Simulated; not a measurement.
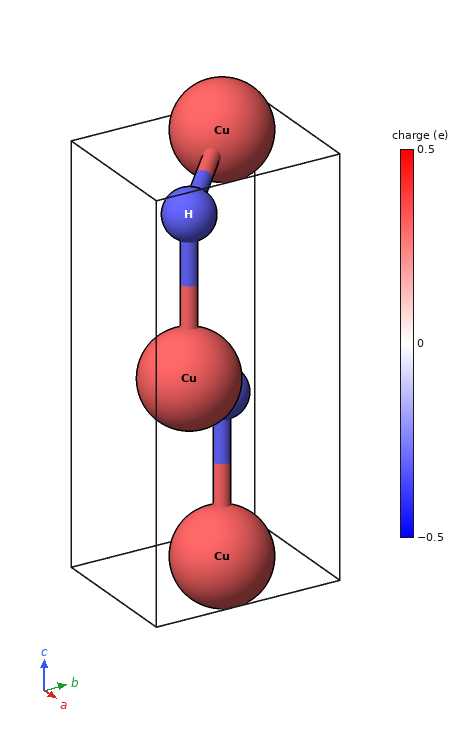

Crystal structure, ball-and-stick style, seen slightly off an axis. The parallelepiped is the simulation cell. The atoms of this CuH cell are coloured by their Bader charge.

Computational set-up: DFT, PAW plane waves, LDA, a basis cut at 420 eV, a 13×13×7 mesh of k-points, Fermi-Dirac smearing of 0.1 eV, no spin polarisation. The pressure of the cell is -12 GPa.

### Describe the charge distribution among the elements.

Most positive: Cu; most negative: H. Charges: about Cu +0.3 e; H -0.3 e.

Note that this is a structure as deposited in the Crystallography Open Database, scaled to 99.8 % of the listed volume, and that it hasn't been relaxed. The program was used for an electronic-structure calculation on it.

At this level of theory the cell isn't at rest (stretched, at -12 GPa), so its distances can differ from those at equilibrium, the more so the softer the solid.

Run time: the run behind this (4 atoms in its input) needed 55 s of wall time on one thread (processor not recorded). The program was a development build.
